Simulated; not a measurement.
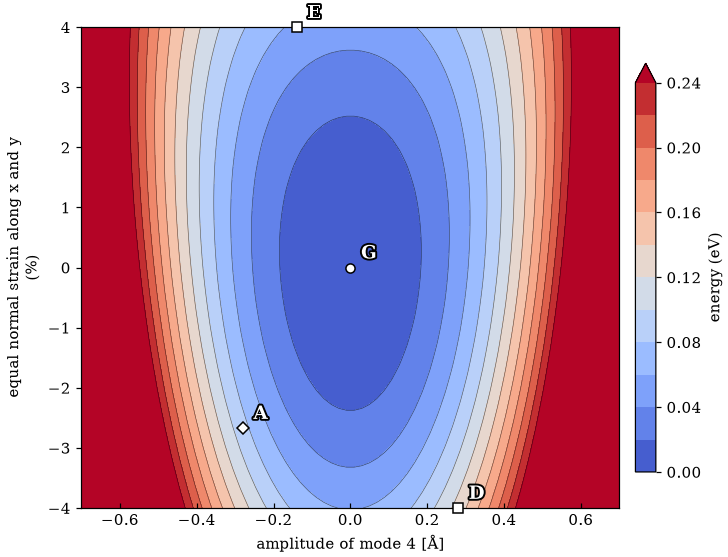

Li₃Sb (Fm-3m, No. 225; 4 atoms in the cell). 
- The energy is mapped over a normal mode and a strain (zone-centre modes of the 4-atom cell of this scan) (x, y and z along the cube axes).
- The first coordinate is: amplitude of mode 4 (183 cm⁻¹), largest displacement in the unstrained cell; the second: equal normal strain along x and y.
- Nothing is relaxed (the pattern is fixed in fractional coordinates).
- The scan uses an 11 × 7 grid; 42 points were computed and 35 follow by symmetry.
- Points are written as (first, second).
- Energies are in eV per cell, from the lowest grid point.
- These are results of an electronic-structure code, DFT LDA, scalar-relativistic, plane waves, PAW, not measurements. Settings: cutoff 520 eV, k-mesh 8×8×8, gaussian smearing 0.05 eV, no spin polarisation.

In the figure: filled contours, one colour for all values above the top of the scale, lettered points. Between grid points the surface is interpolated.

Is A the lowest point of the computed grid?

No. A lies 0.087 eV above the lowest grid point, which is at (0.00 Å, 0.00 %).

What kind of point is each of A, G: minimum, saddle, maximum or slope?

A: on a slope; G: minimum. (In these two coordinates alone; a stationary point may lie a little off the grid point.)

Rank the lettered points by energy, lowest first.

G (0.000 eV), E (0.056 eV), A (0.087 eV), D (0.128 eV).

Cost: the run behind this (4 atoms in its input) took 8.8 min on one thread of Arm Neoverse V1. Command: `dft run input.yaml --threads 1 --pin off --max-ram 2048MiB --backend cpu --events-out ev --progress --plain --runs-dir out`. The host was shared with other jobs. The program was a development build.
